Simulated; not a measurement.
## Energy of SnO along a strain of the cell

System: SnO (Pmmn, 4 atoms in the cell).
Method: DFT r2SCAN, scalar-relativistic, plane waves, PAW, no spin polarisation.

The 7 runs differ only in the geometry, by a strain of the cell at fixed fractional positions. Against run 4, the strain is εxx = −0.93 η and εyy = η. The structure derives from an entry of the Crystallography Open Database.

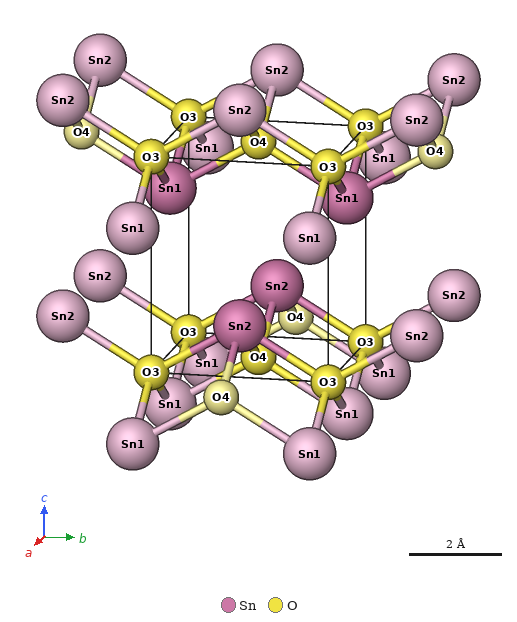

Figure 1. The structure of run 4 (ball-and-stick view of the cell of the calculation, set on other vectors, seen slightly off an axis; neighbours outside the cell are drawn fainter; atoms are numbered from 1 in the order of the input). An atom can appear more than once, as a periodic image.

**Input of run 4**
```yaml
crystal:
  lattice:
    - [3.944575, 0.0, 0.0]
    - [0.0, 3.659425, 0.0]
    - [0.0, 0.0, 4.836]
  atoms:
    - { symbol: Sn, position: [0.0, 0.5, 0.2385] }
    - { symbol: Sn, position: [0.5, 0.0, 0.7615] }
    - { symbol: O, position: [0.0, 0.0, 0.0] }
    - { symbol: O, position: [0.5, 0.5, 0.0] }
basis:
  ecutwfc: 500
kpoints:
  mp_grid: { grid: [10, 10, 8] }
hamiltonian:
  xc: r2scan
scf:
  occupations: { method: gaussian, width: 0.03 }
output:
  forces: true
  stress: true
  eigenvalues: true
```

Command:
```bash
dft run input.yaml --threads 1 --pin off --max-ram 2560MiB --backend cpu --events-out ev --progress --plain --runs-dir out
```

Run 5 differs from it as follows:
```diff
-    - [3.944575, 0.0, 0.0]
-    - [0.0, 3.659425, 0.0]
+    - [3.8730974, 0.0, 0.0]
+    - [0.0, 3.7309026, 0.0]
```

**Results, with one run withheld**

| run | strain parameter η (%) | free energy per atom, from the lowest run given (meV) | pressure (GPa) | gap on the mesh (eV) |
| --- | --- | --- | --- | --- |
| 1 | −9.7351 | 138.92 | 8.87 | 0.19 |
| 2 | −7.7922 | 93.49 | 6.40 | 0.17 |
| 3 | −1.9429 | 12.88 | 1.59 | 0.13 |
| 4 | 0.0000 | 0.00 | 0.75 | 0.13 |
| 5 | 1.9532 | ? | ? | ? |
| 6 | 11.6883 | 32.04 | 2.80 | 0.14 |
| 7 | 19.4805 | 197.43 | 11.87 | 0.25 |

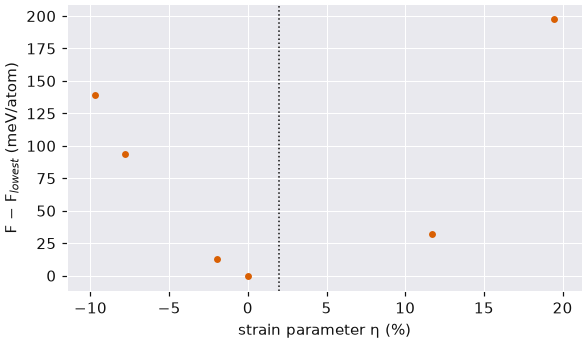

Figure 2. Free energy per atom of the runs given; the dotted line marks run 5.

Estimate the energy of run 5 from the others.

A cubic polynomial in the coordinate, fitted to the 6 runs given, misses them by at most 3.93 meV per atom. With x = η − 1.9498, it reads F = −12.918 − 3.6834 x + 0.82347 x² + 0.0039997 x³ (meV per atom). At run 5 it gives −12.93 meV per atom, and the run itself gives −7.48. The fit has its minimum at η = 4.1510 %. The fit misses that run by 5.45 meV per atom. The gap on the mesh lies between 0.13 eV (run 3) and 0.25 eV (run 7); run 5 has 0.14 eV. These are gaps of this functional on this mesh, which can miss the band edges; they aren't the measured gap.

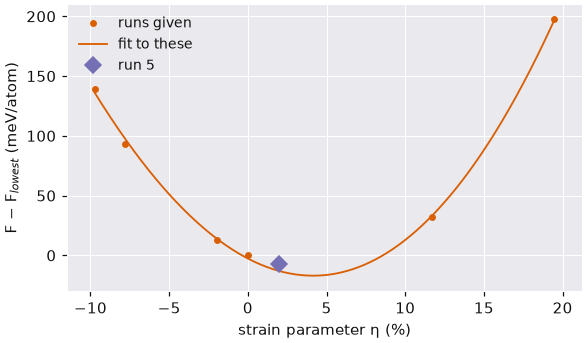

Figure 3. The fit and the withheld run.

**Output, shortened to warnings, some set-up lines, iterations and results (run 5)**
```
Basis set: ecut = 500 eV, 1763 PW (Γ), exchange–correlation on 120×120×144 points (64 copies of the dense FFT grid, shifted against one another)
Symmetry: 8 space group operations
k-points: 180 of 800
Initial density: superposition of atomic densities (neutral atoms: chi_scale 0, normalization atom), corrected by the library's trained network
[...]
SCF iter   1: F=—  HF=-13214.597107 eV  |F-HF|=—  |Δ(HF+E_count)|=         —  Δρ=8.09e-3  dr2=3.98e-2  dr2_τ=1.15e-1  ethr=1.77e-3  ⟨swp⟩=6.1  Hψ=20082  notcnv=0
SCF iter   2: F=—  HF=-13214.677307 eV  |F-HF|=—  |Δ(HF+E_count)|=   8.02e-2  Δρ=4.89e-3  dr2=9.85e-3  dr2_τ=7.54e-4  ethr=9.94e-5  ⟨swp⟩=2.6  Hψ=8564  notcnv=0
SCF iter   3: F=—  HF=-13214.677868 eV  |F-HF|=—  |Δ(HF+E_count)|=   5.61e-4  Δρ=1.01e-3  dr2=5.52e-4  dr2_τ=7.83e-5  ethr=2.46e-5  ⟨swp⟩=3.0  Hψ=8277  notcnv=0
SCF iter   4: F=—  HF=-13214.678006 eV  |F-HF|=—  |Δ(HF+E_count)|=   1.39e-4  Δρ=2.39e-4  dr2=3.75e-5  dr2_τ=2.68e-6  ethr=1.38e-6  ⟨swp⟩=2.2  Hψ=6343  notcnv=0
SCF iter   5: F=—  HF=-13214.678021 eV  |F-HF|=—  |Δ(HF+E_count)|=   1.45e-5  Δρ=1.29e-4  dr2=1.22e-5  dr2_τ=7.82e-7  ethr=9.38e-8  ⟨swp⟩=2.0  Hψ=5868  notcnv=0
SCF iter   6: F=—  HF=-13214.678020 eV  |F-HF|=—  |Δ(HF+E_count)|=   1.04e-6  Δρ=2.52e-5  dr2=4.62e-7  dr2_τ=1.57e-8  ethr=3.06e-8  ⟨swp⟩=2.0  Hψ=5736  notcnv=0
SCF iter   7: F=-13214.678020 eV  HF=-13214.678020 eV  |F-HF|=2.16e-8  |Δ(HF+E_count)|=   6.58e-8  Δρ=6.21e-6  dr2=2.67e-8  dr2_τ=9.61e-10  ethr=2.50e-10  ⟨swp⟩=6.4  Hψ=20197 …
SCF 1 converged in 7 iterations: F = -13214.678020 eV  dr2 = 2.67e-8
SCF converged after 7 iterations
Free energy (F): -13214.678020 eV
Harris-Foulkes:  -13214.678020 eV  (|F-HF|=2.16e-8)
Internal energy: -13214.678020 eV  (E = F + TS)
E sigma→0 (E₀):  -13214.678020 eV
Entropy (-TS):   -0.000001 eV (-0.000 meV/atom)
Fermi energy:    10.102914 eV
--- Per-component energies (eV) ---
  E_band       = -211.895387
  E_kinetic    = 726.270722
  E_local      = -2664.872930  (includes V_loc(G=0)·N_el)
  E_nonlocal   = 30.044129
  E_hartree    = 1446.319910
  E_xc         = -896.646879
  E_vxc        = -420.088069  (∫ρ·V_xc dr)
  E_paw        = -8639.195928  (= ΣΔE_a)
  E_vpaw       = -802.248419  (= ΣTr[D̂ρ^β])
  E_aug_tail   = 0.001998  (compensation charges beyond the density's cutoff)
  E_vtau       = 26.357225  (kinetic-family band-sum trace: ∫τ·v_τ [+ j·A + Jᵃ·Aᵃ] dr)
  E_ewald      = -3218.005800
  E_core_change = 1.406758  (= ΣΔE_core)
  E_smearing   = -0.000001  (= −TS)
  E_closure    = 0.000000  (closes the sum)
  Σ components = -13214.678020   (vs F -13214.678020, Δ=0.00e0)
--- Forces (eV/Å), atoms counted from 1 ---
  atom   1  Sn     0.00000000     0.00000000    -0.13059463
  atom   2  Sn     0.00000000     0.00000000     0.13059463
  atom   3  O      0.00000000     0.00000000    -0.23510234
  atom   4  O      0.00000000     0.00000000     0.23510234
  max |Σ_I F_I| component: 2.78e-17 eV/Å
--- Stress (GPa, compression-positive) ---
       -0.869324       0.000000       0.000000
        0.000000       1.509708       0.000000
        0.000000       0.000000       0.100573
  P = ⅓ Tr σ = 0.2470 GPa (2.470 kbar)
```

Cost: 7 timed runs behind this (r2SCAN single point; inputs of 4 atoms) took 16 to 18 s of wall time each (median 17 s), on one thread of Intel Xeon 6975P-C (Granite Rapids). The hosts were shared, so the times are rough. The program was a development build.
